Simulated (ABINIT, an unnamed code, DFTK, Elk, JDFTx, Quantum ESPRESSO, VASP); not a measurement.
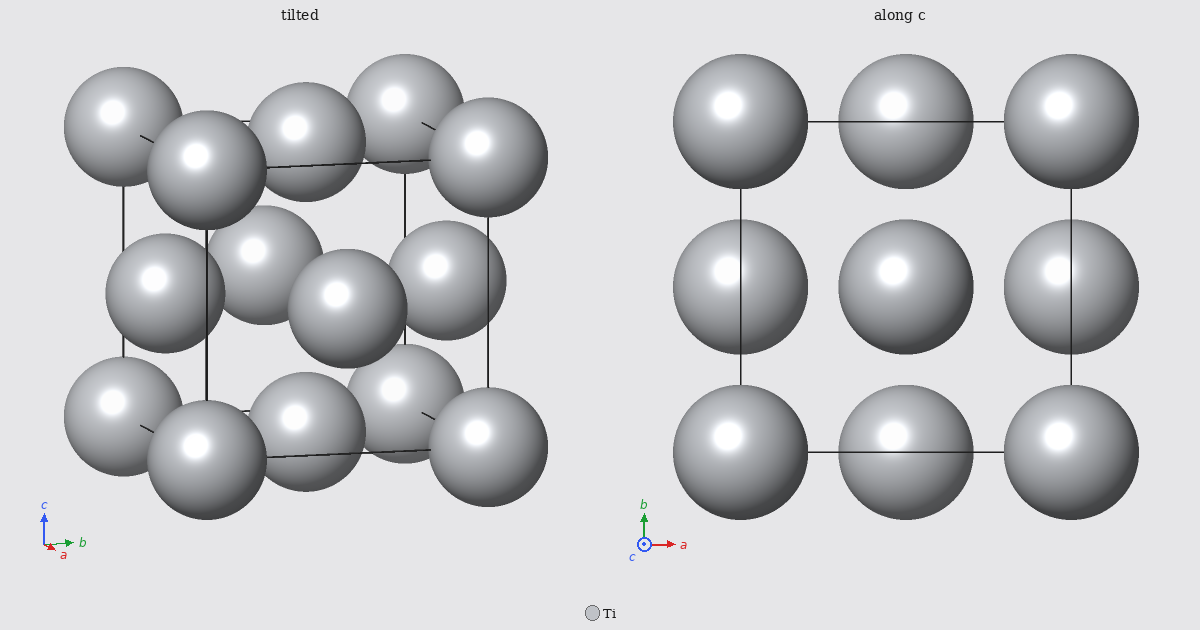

Ti, face-centred cubic (Cu type), space group Fm-3m (No. 225), a = 4.060 Å, b = 4.060 Å, c = 4.060 Å, α = 90.00°, β = 90.00°, γ = 90.00° (16.73 Å³/atom). Spheres-only representation of a periodic structure, projected slightly off an axis and along the c axis. The edges of the conventional unit cell are marked. The cell is a structure as deposited in the Crystallography Open Database. This isn't the form of Ti at room conditions, which is hcp.

The cell was scaled uniformly, at fixed shape and fractional positions, in eight programs or potential sets. Alike in all runs: functional PBE; k mesh 11 × 11 × 11 on the run's cell of 1 atom; occupations fermi-dirac, width 0.05 eV; no spin polarisation; no spin-orbit coupling.

Energies from the unnamed code (unnamed-code PAW soft_1):

| volume (Å³/atom) | E − E(lowest point) (meV/atom) |
| --- | --- |
| 15.727 | 58.87 |
| 16.062 | 36.01 |
| 16.396 | 19.19 |
| 16.731 | 7.89 |
| 17.065 | 1.64 |
| 17.400 | 0.00 |
| 17.735 | 2.62 |

What equilibrium volume and bulk modulus do these points give?

V0 = 17.36 Å³/atom (a0 = 4.110 Å), B0 = 106 GPa and B0′ = 3.5. V0 lies 3.7 % above the volume of the cell as given.

The same fit in all programs:

| program | V0 (Å³/atom) | a0 (Å) | B0 (GPa) | B0′ |
| --- | --- | --- | --- | --- |
| unnamed code (unnamed-code PAW soft_1) | 17.36 | 4.110 | 106 | 3.5 |
| ABINIT (JTH PAW PBE v2.0) | 17.38 | 4.112 | 107 | 3.5 |
| VASP (PBE potentials, release 64 Ti_sv) | ? | ? | ? | ? |
| Quantum ESPRESSO (SSSP 1.3 efficiency) | 17.36 | 4.110 | 106 | 3.5 |
| unnamed-code LAPW (all-electron) | 17.36 | 4.110 | 106 | 3.5 |
| DFTK (PseudoDojo 0.4.1 standard) | 17.37 | 4.111 | 106 | 3.5 |
| JDFTx (PseudoDojo 0.5 standard) | 17.38 | 4.112 | 106 | 3.5 |
| Elk (all-electron) | 17.36 | 4.110 | 106 | 3.6 |

What does VASP (PBE potentials, release 64 Ti_sv) give?

V0 = 17.33 Å³/atom, a0 = 4.108 Å, B0 = 106 GPa and B0′ = 3.5. The other rows span 17.36 to 17.38 Å³/atom and 106 to 107 GPa.

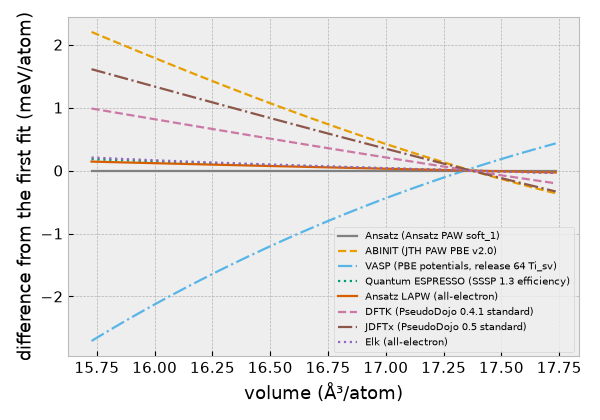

Each fitted curve, counted from its own minimum, less that of the unnamed code (unnamed-code PAW soft_1). With one functional throughout, the spread comes from potentials, basis sets and numerical settings; B0′ is uncertain by a few tenths over so narrow a range.

Wall times, where recorded: PBE equation of state in the unnamed code (2 runs), 4.9 to 22 s each on one thread. Each time covers all that its run computed. The hosts were shared, so the times are rough. The unnamed code was a development build. Quantum ESPRESSO was version 7.5.
